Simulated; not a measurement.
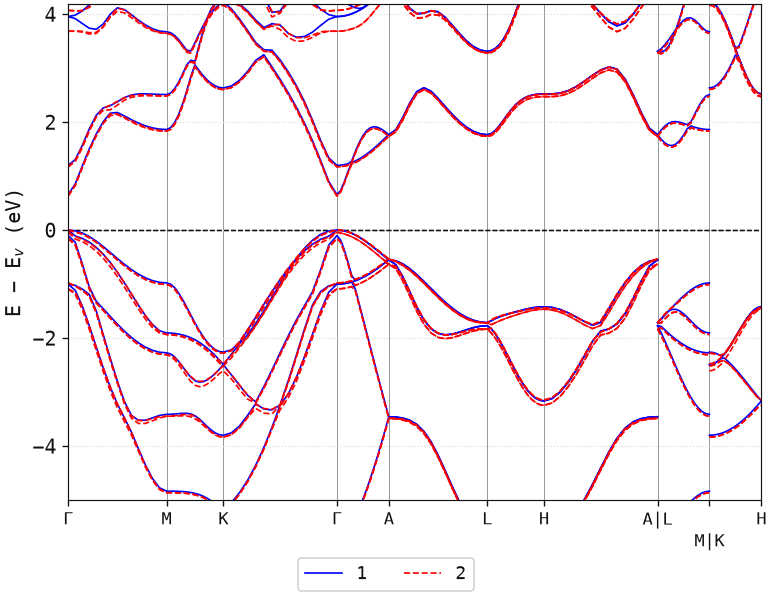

Band structures of wurtzite InP, space group P6_3mc (No. 186), 4 atoms in the cell (a = 4.168 Å, c = 6.840 Å (hexagonal axes)), by two methods on the same cell. Each is counted from its own valence-band top.

> Which curve is which? The methods: PBE+SOC, PBE.

1 is PBE; 2 is PBE+SOC. PBE gives a gap of 0.66 eV along the path and PBE+SOC gives a gap of 0.63 eV along the path. Spin-orbit coupling splits levels that are degenerate without it.

Settings. PBE: built-in PAW, no spin polarisation, no spin-orbit coupling, 7×7×4 k mesh, 420 eV cutoff, Fermi-Dirac smearing of 0.05 eV. PBE+SOC: built-in PAW, spin-orbit coupling, no magnetisation, 7×7×4 k mesh, 420 eV cutoff, Fermi-Dirac smearing of 0.05 eV.

LDA, GGA and most meta-GGA functionals understate gaps. The usual form of InP is zincblende.

Of two timed runs behind this (inputs of 4 atoms), the shorter took 9.7 s of wall time and the longer 67 s, on 2 threads of Arm Neoverse V1 or Intel Xeon at 2.7 GHz. The hosts were shared, and the program was a development build.
